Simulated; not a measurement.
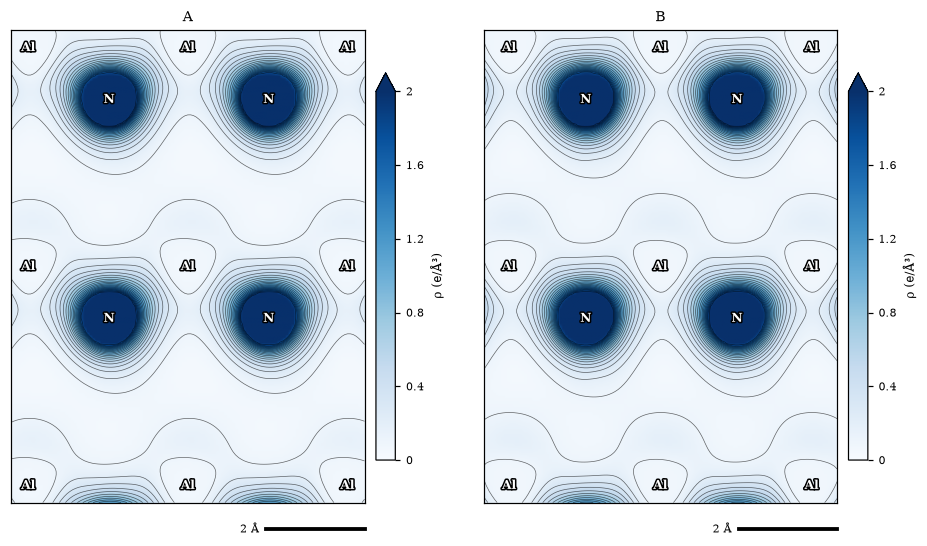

AlGaN2. The valence pseudo-density of two cells that differ in size and shape, on the (010) plane of each (indices in the axes of the calculation cell), at one length scale and on one colour scale: A has 11.8 Å³ an atom and B 10.6.

The calculation used an electronic-structure code, DFT PBE, scalar-relativistic, plane waves, PAW.

### What does the compression do to the bonding and the properties?

From the larger cell to the smaller, Al–N goes from 1.92 to 1.86 Å, and the density at its midpoint from 0.66 to 0.74 e/Å³; the pressure goes from −9 to 11 GPa; the Kohn–Sham gap goes from 2.2 eV to 2.9 eV.

Of two timed runs behind this (PBE single point; inputs of 4 atoms), the shorter took 25 s of wall time and the longer 32 s, on one thread of Arm Neoverse N1. The hosts were shared, so the times are rough. The program was a development build.
